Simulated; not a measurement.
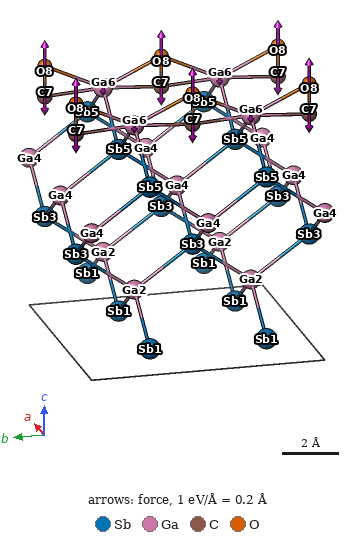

Starting geometry of a slab of composition Ga$_{3}$Sb$_{3}$CO (cut from the F-43m phase) with the computed forces as purple arrows. The picture is a ball-and-stick view of the 2 × 2 repeat of the cell, outlined in the plane, without the vacuum, seen from a free direction.

Case: CO put at a bridge Ga-Ga site. The slab is the (1 0 0) face of GaSb with CO on it. 3 atoms are held fixed.

The calculation used an electronic-structure code, DFT PBEsol, scalar-relativistic, plane waves, PAW. Settings: plane-wave cutoff 420 eV; k-point mesh 7 × 7 × 1; occupations gaussian; smearing width 0.1 eV; no spin polarisation; dipole correction; atoms relaxed in a fixed cell; force threshold 0.03 eV/Å; at most 70 steps.

Question: What follows when this structure is relaxed?

Answer: It isn't relaxed: the largest force vector, on O8, is 4.98 eV/Å. The final displacements have little in common with the starting forces (cosine between the two patterns 0.16). The energy falls by 1.964 eV per cell of the calculation in 8 geometry steps. The largest force component left free by the constraints goes from 5 to 0.027 eV/Å. The largest moves, 1.21 Å, are those of C7 and O8. O8 goes along the normal (+c). Largest moves by element: O 1.21 Å, C 1.20 Å, Ga 0.09 Å. Sb stays in place. The lattice vectors keep their values. Near-neighbour distances that change, for instance: Ga6–O8 2.385 → 3.163 Å, Ga6–C7 2.165 → 2.447 Å, Sb5–Ga6 2.701 → 2.651 Å, C7–O8 1.150 → 1.162 Å. Bond angles that change, for instance: Ga6–C7–Ga6 172.6° → 124.0°, C7–Ga6–C7 172.6° → 124.0°, Ga6–C7–O8 86.3° → 118.0°. Cost: 3.4 min on 2 threads of Arm Neoverse V2, on a shared host, peak memory 0.92 GiB.

Limits of the set-up: the periodic images lie only 4.3 Å apart, so the values are limited by the cell's size.
